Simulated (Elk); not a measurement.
## Energy of CaS along an even scaling of the cell

System: CaS (Fm-3m, 2 atoms in the cell).
Method: Kohn-Sham DFT of a periodic cell, LDA, APW+lo converged, no spin polarisation (Elk 11.2.3 (patched build)).

The 7 runs differ only in the geometry, by an even scaling of the cell at fixed fractional positions. The structure derives from an entry of the Crystallography Open Database.

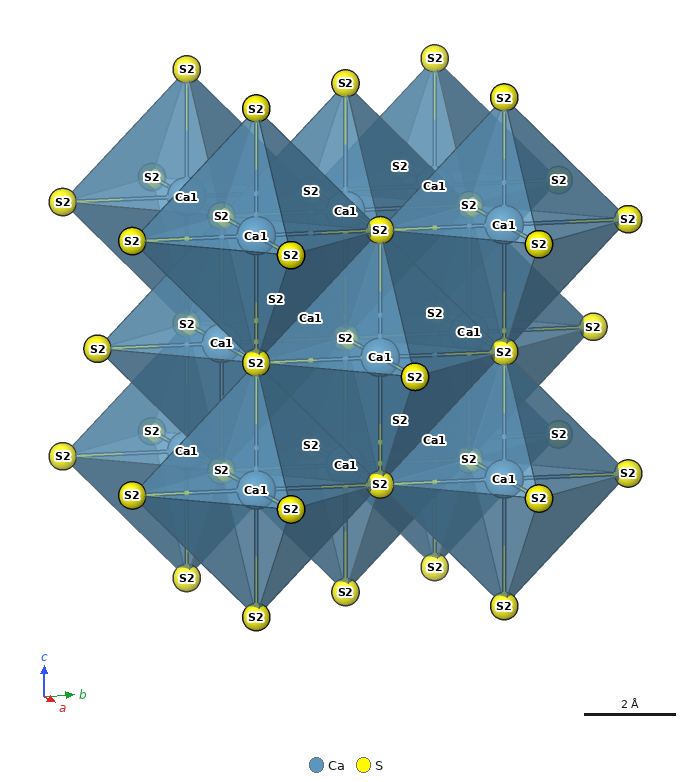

Figure 1. The structure of run 4 (polyhedral view of the cell 4 times as large as that of the calculation, set on its symmetry axes, seen slightly off an axis; polyhedra are completed across the faces of the cell; atoms are numbered from 1 in the order of the input). An atom can appear more than once, as a periodic image.

### Input of run 4
```
tasks
  0

xctype
  3

rgkmax
  10.0

gmaxvr
  20.0

lmaxapw
  10

lmaxo
  8

nrmtscf
  1.5

nxlo
  2

lorbcnd
  .true.

nempty
  8

epspot
  1e-06

epsengy
  1e-05

maxscl
  120

stype
  3

swidth
  0.001837466

tforce
  .true.

sppath
  './'

avec
  0.00000000000 5.37249137231 5.37249137231
  5.37249137231 0.00000000000 5.37249137231
  5.37249137231 5.37249137231 0.00000000000

atoms
  2
  'Ca.in'
  1
  0.0000000000 0.0000000000 0.0000000000   0.000 0.000 0.000
  'S.in'
  1
  0.5000000000 0.5000000000 0.5000000000   0.000 0.000 0.000

ngridk
  8 8 8
```

Command:
```bash
OMP_NUM_THREADS=2 elk
```

Run 5 has the same physical settings and fractional positions; its lattice vectors (Å) are:
```
   0.000000    2.861828    2.861828
   2.861828    0.000000    2.861828
   2.861828    2.861828    0.000000
```

### Results, with one run withheld

```csv
run,volume per atom (Å³),"free energy per atom, from the lowest run given (meV)",gap on the mesh (eV)
1,21.600,0.00,1.98
2,22.060,2.57,2.04
3,22.519,8.79,2.09
4,22.979,18.29,2.14
5,23.439,?,?
6,23.898,45.75,2.23
7,24.358,63.16,2.26
```

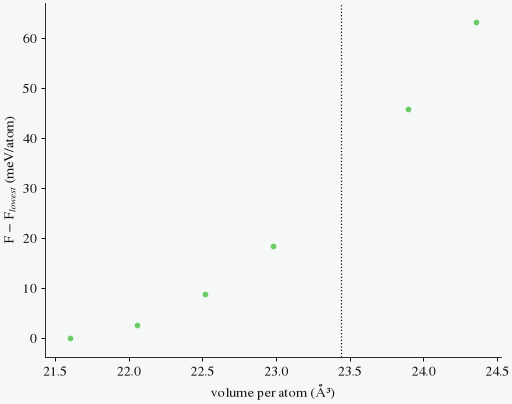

Figure 2. Free energy per atom of the runs given; the dotted line marks run 5.

Estimate the energy of run 5 from the others.

A cubic polynomial in V^(−2/3) (the Birch–Murnaghan form), fitted to the 6 runs given, misses them by under 0.01 meV per atom. With x = V^(−2/3) − 0.12412 Å⁻², it reads F = 15.727 − 6193.6 x + 6.0552e+05 x² + 4.9564e+05 x³ (meV per atom). At run 5 it gives 30.73 meV per atom, and the run itself gives 30.71. The fit has no minimum inside this range. The gap on the mesh goes, without turning, from 1.98 eV in run 1 to 2.26 eV in run 7; run 5 has 2.19 eV. These are gaps of this functional on this mesh, which can miss the band edges; they aren't the measured gap.

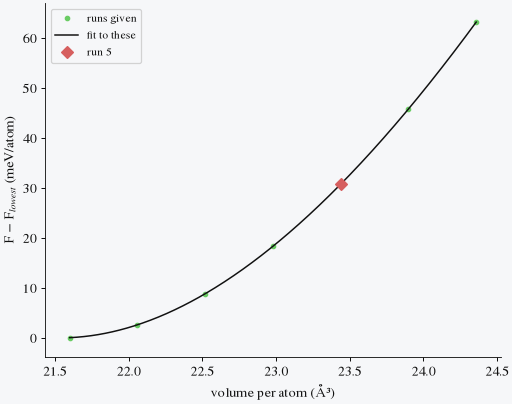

Figure 3. The fit and the withheld run.

### End of the output (run 5)
```
[...]



Charges :
 core                        :    20.00000000
 valence                     :    16.00000000
 interstitial                :    3.282439987
 muffin-tins (core leakage)
  species : 1 (Ca)
   atom 1                    :    18.16773747     ( -0.7289255510E-06)
  species : 2 (S)
   atom 1                    :    14.54982254     (  0.7045818198E-04)
 total in muffin-tins        :    32.71756001
 total calculated charge     :    35.99990796
 total charge                :    36.00000000
 error                       :   0.9204035778E-04

┌──────────────────────────────┐
│ Self-consistent loop stopped │
└──────────────────────────────┘

Wrote STATE.OUT

Forces :
 species :    1 (Ca)
  atom :    1
   Hellmann-Feynman          :    -0.00000000   -0.00000000    0.00000000
   IBS                       :     0.00000000    0.00000000   -0.00000000
   total force               :    -0.00000000    0.00000000    0.00000000
   total magnitude           :     0.00000000
 species :    2 (S)
  atom :    1
   Hellmann-Feynman          :     0.00000000   -0.00000000   -0.00000000
   IBS                       :    -0.00000000    0.00000000    0.00000000
   total force               :     0.00000000   -0.00000000   -0.00000000
   total magnitude           :     0.00000000
```

Cost: 7 timed runs behind this (LDA equation of state; inputs of 2 atoms) took 36 to 45 s of wall time each (median 39 s), on 2 threads of Arm Neoverse V1. The hosts were shared with other jobs, which can slow a run.
